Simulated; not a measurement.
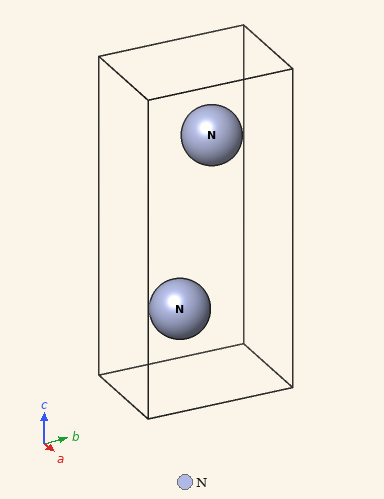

We look at a spheres-only model of the crystal slightly off an axis. The conventional unit cell is drawn as a box. Cell: a = 3.629 Å, b = 3.629 Å, c = 5.890 Å, α = 90.00°, β = 90.00°, γ = 120.00°.

Explain the picture.

- The element is nitrogen.
- It belongs to space group P-3m1 (No. 164) and has a primitive hexagonal lattice.
- The cell holds two atoms.

The initial geometry was a structure as deposited in the Crystallography Open Database. The cell was then strained or its atoms displaced on purpose. The program was used for an electronic-structure calculation on it.

The r2SCAN single point behind this (2 atoms in its input) took 22 s (wall time) on one thread of Arm Neoverse N1, with a peak memory of 0.43 GiB. The host was shared, and the program was a development build.
